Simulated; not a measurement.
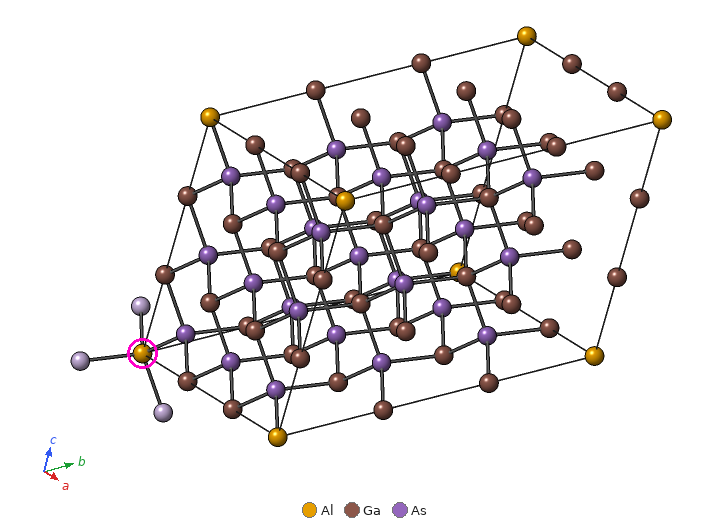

Shown here is a ball-and-stick view of the crystal, taken slightly off an axis. The simulation cell is outlined; an atom on or near a face, edge or corner is repeated at each equivalent position. The neighbours of the ringed atom that lie outside the box are added in fainter colours.

Cell constants: a = 11.99 Å, b = 11.99 Å, c = 11.99 Å, α = 60.00°, β = 60.00°, γ = 60.00°.

Bond cut-offs: Al–As up to 3.08 Å, As–Ga up to 3.08 Å (cut-off distances).

The composition is AlGa26As27.

**What lattice type does the structure have?**

Face-centred cubic.

**Identify the circled atom and its coordination.**

It is the only aluminium atom in the cell, bonded to four As in a tetrahedral arrangement at about 2.4 Å.

**How is Ga coordinated?**

Four As in a tetrahedral arrangement at about 2.4 Å.

**How far does the bonding extend?**

The bonds build a three-dimensional framework.

The structure was taken from a structure as deposited in the Crystallography Open Database, repeated into a supercell with a point defect put in. The atoms were relaxed in a fixed cell with DFT, PBE, plane-wave PAW, scalar-relativistic, frozen cores.

Cost: the run behind this (54 atoms in its input) took 3.1 min of wall time on 4 threads of Intel Xeon Platinum 8259CL (Skylake/Cascade Lake), with a peak memory of 5.4 GiB. Launch command: `dft run input.yaml --threads 4 --pin off --max-ram 8192MiB --backend cpu --events-out ev --progress --plain --runs-dir out`. The host was shared, so the time is rough. The program was a development build.
